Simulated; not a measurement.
# Two runs on Cr

System: Cr (Im-3m, 1 atom in the cell).
Method of the first run: Kohn-Sham DFT of a periodic cell, PBE, built-in PAW, spin-polarised.

The structure derives from a Materials Project entry. Text and figures count atoms from 1; the logs count them from 0 in places.

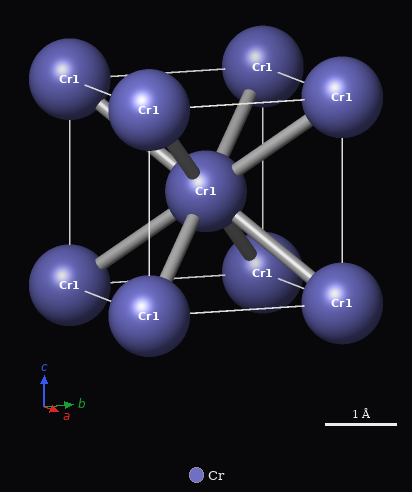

Figure 1. The input geometry (ball-and-stick view of the cell 2 times as large as that of the calculation, set on its symmetry axes, seen slightly off an axis; atoms are numbered from 1 in the order of the input). An atom can appear more than once, as a periodic image. Near neighbours in the periodic cell (some may lie outside the picture): Cr has 8 Cr at 2.57 Å.

### Input, the first run
```yaml
crystal:
  lattice:
    - [-1.4844496776, 1.4844496776, 1.4844496776]
    - [1.4844496776, -1.4844496776, 1.4844496776]
    - [1.4844496776, 1.4844496776, -1.4844496776]
  atoms:
    - { symbol: Cr, position: [0.0, 0.0, 0.0], spin: 3.0 }
hamiltonian:
  xc: pbe
  pseudopotentials: { kind: paw }
magnetization:
  spin_polarized: true
kpoints:
  mp_grid: { grid: [10, 10, 10] }
scf:
  occupations: { method: fermi_dirac, width: 0.05 }
output:
  forces: true
  stress: true
  eigenvalues: true
```

Command:
```bash
dft run input.yaml --threads 2 --pin off --max-ram 5632MiB --backend cpu --events-out ev --progress --plain --runs-dir out
```

Hardware: 2 threads of Arm Neoverse V1, 24 GiB of memory available, shared host.

### Output, shortened to warnings, some set-up lines, iterations and results (the first run)
```
WARN: the starting moments were not kept: the SCF closed with an absolute magnetisation of 9.8e-7 μB, where they sum to 3 μB in size (1 site). That is at most 0.1 of that sum. Measured as dr2_m measures the in/out step, that magnetisation stands 9.8e-13 eV from none, at or under the dr2_threshold of 1.0e-7 eV: it is no larger than a step whose dr2_m would equal this threshold. The system may hold …
Basis set: ecut = 420 eV, 249 PW (Γ), exchange–correlation on 36×36×36 points (8 copies of the dense FFT grid, shifted against one another)
Symmetry: 48 space group operations
k-points: 47 of 1000
Initial density: superposition of atomic densities (chi_scale 0.1, normalization cell)
[...]
SCF iter   1: F=—  HF=-3380.567304 eV  |F-HF|=—  |Δ(HF+E_count)|=         —  Δρ=3.27e-1 (↑3.27e-1 ↓1.40e-1)  dr2=5.79e0  dr2_m=6.05e0  M=0.131 μB ∫|m|=0.132 μB  β_m=0.30  …
SCF iter   2: F=—  HF=-3378.066194 eV  |F-HF|=—  |Δ(HF+E_count)|=    2.50e0  Δρ=1.63e-1 (↑1.63e-1 ↓1.40e-1)  dr2=2.29e-1  dr2_m=2.69e0  M=0.208 μB ∫|m|=0.208 μB  β_m=0.43  …
SCF iter   3: F=—  HF=-3377.708087 eV  |F-HF|=—  |Δ(HF+E_count)|=   3.58e-1  Δρ=8.21e-2 (↑8.21e-2 ↓5.49e-2)  dr2=1.41e-1  dr2_m=5.48e-1  M=0.098 μB ∫|m|=0.098 μB  β_m=0.51  …
SCF iter   4: F=—  HF=-3377.603771 eV  |F-HF|=—  |Δ(HF+E_count)|=   1.04e-1  Δρ=4.76e-3 (↑2.84e-3 ↓4.76e-3)  dr2=2.17e-3  dr2_m=1.32e-3  M=0.017 μB ∫|m|=0.019 μB  β_m=0.76  …
SCF iter   5: F=—  HF=-3377.603478 eV  |F-HF|=—  |Δ(HF+E_count)|=   2.93e-4  Δρ=6.89e-4 (↑6.89e-4 ↓5.66e-4)  dr2=6.62e-6  dr2_m=4.17e-5  M=0.002 μB ∫|m|=0.004 μB  β_m=0.83  …
SCF iter   6: F=—  HF=-3377.603485 eV  |F-HF|=—  |Δ(HF+E_count)|=   6.63e-6  Δρ=1.84e-4 (↑1.84e-4 ↓1.59e-4)  dr2=3.34e-6  dr2_m=2.60e-6  M=0.001 μB ∫|m|=0.001 μB  β_m=0.91  …
SCF iter   7: F=—  HF=-3377.603489 eV  |F-HF|=—  |Δ(HF+E_count)|=   4.67e-6  Δρ=2.93e-5 (↑1.48e-5 ↓2.93e-5)  dr2=3.53e-8  dr2_m=5.52e-8  M=0.000 μB ∫|m|=0.000 μB  β_m=0.96  …
SCF iter   8: F=—  HF=-3377.603489 eV  |F-HF|=—  |Δ(HF+E_count)|=   2.31e-8  Δρ=4.12e-6 (↑4.12e-6 ↓2.13e-6)  dr2=1.38e-9  dr2_m=8.91e-10  M=-0.000 μB ∫|m|=0.000 μB  β_m=0.98  …
SCF iter   9: F=—  HF=-3377.603489 eV  |F-HF|=—  |Δ(HF+E_count)|=  4.83e-10  Δρ=4.35e-7 (↑4.35e-7 ↓2.20e-7)  dr2=6.01e-12  dr2_m=1.24e-11  M=0.000 μB ∫|m|=0.000 μB  β_m=0.99  …
SCF iter  10: F=-3377.603489 eV  HF=-3377.603489 eV  |F-HF|=0.00e0  |Δ(HF+E_count)|=  9.09e-12  Δρ=9.73e-8 (↑6.38e-8 ↓9.73e-8)  dr2=1.24e-13  dr2_m=7.74e-13  M=0.000 μB …
SCF 1 converged in 10 iterations: F = -3377.603489 eV  dr2 = 1.24e-13
WARN: the starting moments were not kept: the SCF closed with an absolute magnetisation of 9.8e-7 μB, where they sum to 3 μB in size (1 site). That is at most 0.1 of that sum. Measured as dr2_m measures the in/out step, that magnetisation stands 9.8e-13 eV from none, at or under the dr2_threshold …
SCF converged after 10 iterations
Magnetization: 0.0000 μB (7.0000 up, 7.0000 down)
Absolute magnetization: 0.0000 μB (∫|ρ↑−ρ↓|, with the PAW one-centre terms)
Spin contamination: 0.0000 ħ² per cell (⟨S²⟩ above its minimum at these occupations)
Per-site moments (μB) at R_I (Å): [(8.332856832144728e-7, 1.0605961834390063)]
Free energy (F): -3377.603489 eV
Harris-Foulkes:  -3377.603489 eV  (|F-HF|=0.00e0)
Internal energy: -3377.595565 eV  (E = F + TS)
E sigma→0 (E₀):  -3377.599527 eV
Entropy (-TS):   -0.007925 eV (-7.925 meV/atom)
Fermi energy:    16.795903 eV
--- Per-component energies (eV) ---
  E_band       = -180.533720
  E_kinetic    = 339.909566
  E_local      = -1281.636172  (includes V_loc(G=0)·N_el)
  E_nonlocal   = 77.524510
  E_hartree    = 549.245677
  E_xc         = -139.016184
  E_vxc        = -177.266032  (∫ρ·V_xc dr)
  E_paw        = -1193.837514  (= ΣΔE_a)
  E_vpaw       = -237.557234  (= ΣTr[D̂ρ^β])
[...]
```

For the second run the input was changed thus:
```diff
-    - [-1.4844496776, 1.4844496776, 1.4844496776]
-    - [1.4844496776, -1.4844496776, 1.4844496776]
-    - [1.4844496776, 1.4844496776, -1.4844496776]
+    - [-1.4696051808, 1.4696051808, 1.4844496776]
+    - [1.4696051808, -1.4696051808, 1.4844496776]
+    - [1.4992941744, 1.4992941744, -1.4844496776]
```

How does the second run compare with the first run?

With the same functional and potentials, the second run lies 0.7 meV per atom higher. The SCF takes 11 iterations against 10. The irreducible k-points go from 47 to 171.

### Output, shortened to warnings, some set-up lines, iterations and results (the second run)
```
WARN: the starting moments were not kept: the SCF closed with an absolute magnetisation of 1.4e-6 μB, where they sum to 3 μB in size (1 site). That is at most 0.1 of that sum. Measured as dr2_m measures the in/out step, that magnetisation stands 1.2e-12 eV from none, at or under the dr2_threshold of 1.0e-7 eV: it is no larger than a step whose dr2_m would equal this threshold. The system may hold …
Basis set: ecut = 420 eV, 249 PW (Γ), exchange–correlation on 36×36×36 points (8 copies of the dense FFT grid, shifted against one another)
Symmetry: 8 space group operations
k-points: 171 of 1000
Initial density: superposition of atomic densities (chi_scale 0.1, normalization cell)
[...]
SCF iter   1: F=—  HF=-3380.564395 eV  |F-HF|=—  |Δ(HF+E_count)|=         —  Δρ=3.27e-1 (↑3.27e-1 ↓1.40e-1)  dr2=5.79e0  dr2_m=6.05e0  M=0.131 μB ∫|m|=0.133 μB  β_m=0.30  …
SCF iter   2: F=—  HF=-3378.068478 eV  |F-HF|=—  |Δ(HF+E_count)|=         —  Δρ=1.63e-1 (↑1.63e-1 ↓1.40e-1)  dr2=2.30e-1  dr2_m=2.70e0  M=0.205 μB ∫|m|=0.205 μB  β_m=0.30  …
SCF iter   3: F=—  HF=-3377.798022 eV  |F-HF|=—  |Δ(HF+E_count)|=   2.70e-1  Δρ=1.09e-1 (↑1.09e-1 ↓1.06e-1)  dr2=5.15e-2  dr2_m=1.35e0  M=0.176 μB ∫|m|=0.176 μB  β_m=0.64  …
SCF iter   4: F=—  HF=-3377.670257 eV  |F-HF|=—  |Δ(HF+E_count)|=   1.28e-1  Δρ=3.32e-2 (↑3.32e-2 ↓1.36e-2)  dr2=1.89e-1  dr2_m=1.71e-2  M=0.024 μB ∫|m|=0.024 μB  β_m=0.50  …
SCF iter   5: F=—  HF=-3377.602865 eV  |F-HF|=—  |Δ(HF+E_count)|=   6.74e-2  Δρ=4.59e-3 (↑3.90e-3 ↓4.59e-3)  dr2=3.77e-4  dr2_m=2.07e-3  M=0.015 μB ∫|m|=0.016 μB  β_m=0.75  …
SCF iter   6: F=—  HF=-3377.602795 eV  |F-HF|=—  |Δ(HF+E_count)|=   7.03e-5  Δρ=7.76e-4 (↑6.35e-4 ↓7.76e-4)  dr2=6.23e-5  dr2_m=4.43e-5  M=0.004 μB ∫|m|=0.005 μB  β_m=0.87  …
SCF iter   7: F=—  HF=-3377.602794 eV  |F-HF|=—  |Δ(HF+E_count)|=   9.80e-7  Δρ=2.02e-4 (↑2.02e-4 ↓1.10e-4)  dr2=4.38e-6  dr2_m=1.90e-6  M=0.001 μB ∫|m|=0.001 μB  β_m=0.93  …
SCF iter   8: F=—  HF=-3377.602795 eV  |F-HF|=—  |Δ(HF+E_count)|=   1.56e-6  Δρ=2.64e-5 (↑1.11e-5 ↓2.64e-5)  dr2=7.42e-8  dr2_m=2.81e-8  M=0.000 μB ∫|m|=0.000 μB  β_m=0.97  …
SCF iter   9: F=—  HF=-3377.602795 eV  |F-HF|=—  |Δ(HF+E_count)|=   2.18e-8  Δρ=5.40e-6 (↑3.13e-6 ↓5.40e-6)  dr2=6.20e-9  dr2_m=5.48e-10  M=0.000 μB ∫|m|=0.000 μB  β_m=0.96  …
SCF iter  10: F=—  HF=-3377.602795 eV  |F-HF|=—  |Δ(HF+E_count)|=  1.88e-10  Δρ=6.08e-7 (↑4.33e-7 ↓6.08e-7)  dr2=3.44e-11  dr2_m=2.13e-11  M=0.000 μB ∫|m|=0.000 μB  β_m=0.98  …
SCF iter  11: F=-3377.602795 eV  HF=-3377.602795 eV  |F-HF|=4.55e-13  |Δ(HF+E_count)|=  3.46e-11  Δρ=1.72e-7 (↑1.72e-7 ↓7.29e-8)  dr2=2.61e-12  dr2_m=1.37e-12  M=0.000 μB …
SCF 1 converged in 11 iterations: F = -3377.602795 eV  dr2 = 2.61e-12
WARN: the starting moments were not kept: the SCF closed with an absolute magnetisation of 1.4e-6 μB, where they sum to 3 μB in size (1 site). That is at most 0.1 of that sum. Measured as dr2_m measures the in/out step, that magnetisation stands 1.2e-12 eV from none, at or under the dr2_threshold …
SCF converged after 11 iterations
Magnetization: 0.0000 μB (7.0000 up, 7.0000 down)
Absolute magnetization: 0.0000 μB (∫|ρ↑−ρ↓|, with the PAW one-centre terms)
Spin contamination: 0.0000 ħ² per cell (⟨S²⟩ above its minimum at these occupations)
Per-site moments (μB) at R_I (Å): [(6.832142506669622e-7, 1.053537405629876)]
Free energy (F): -3377.602795 eV
Harris-Foulkes:  -3377.602795 eV  (|F-HF|=4.55e-13)
Internal energy: -3377.594941 eV  (E = F + TS)
E sigma→0 (E₀):  -3377.598868 eV
Entropy (-TS):   -0.007855 eV (-7.855 meV/atom)
Fermi energy:    16.801516 eV
--- Per-component energies (eV) ---
  E_band       = -180.483945
  E_kinetic    = 339.928832
  E_local      = -1281.738740  (includes V_loc(G=0)·N_el)
  E_nonlocal   = 77.537589
  E_hartree    = 549.317961
  E_xc         = -139.017707
  E_vxc        = -177.268168  (∫ρ·V_xc dr)
  E_paw        = -1193.850386  (= ΣΔE_a)
  E_vpaw       = -237.579796  (= ΣTr[D̂ρ^β])
[...]
```

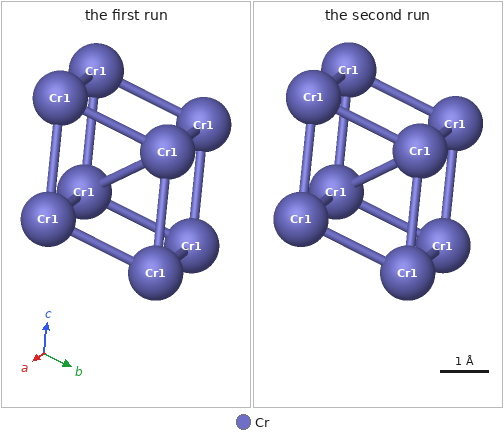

Figure 2. The two input geometries at one scale (ball-and-stick view of the cell of the calculation, seen slightly off an axis). The atoms keep their places relative to the cell (all moves are under 0.005 Å). The drawn cell changes at constant volume: a = b 2.571 → 2.554 Å (−0.7 %), c 2.571 → 2.588 Å (+0.7 %), γ 109.5° → 108.9°. Among the contacts that change: Cr1–Cr1 2.571 → 2.588 Å.

### The two runs side by side

| quantity | the first run | the second run |
| --- | --- | --- |
| outcome | converged | converged |
| free energy per atom (eV) | −3377.6035 | −3377.6028 |
| energy per atom, smearing taken to zero (eV) | −3377.5995 | −3377.5989 |
| gap on the mesh (eV) | 0.00 | 0.00 |
| net moment of the cell (μB) | 0.00 | 0.00 |
| absolute moment of the cell (μB) | 0.00 | 0.00 |
| pressure (GPa) | −24.36 | −24.33 |
| largest force (eV/Å) | 0.000 | 0.000 |
| SCF iterations | 10 | 11 |
| irreducible k-points | 47 | 171 |
| plane waves at Γ | 249 | 249 |
| wall time (shared host) | 1.1 s | 3.2 s |

For both runs: Warnings: starting moments were lost or changed. The cell is under a tension of 24 GPa at this level, so it is not at its volume of zero pressure.
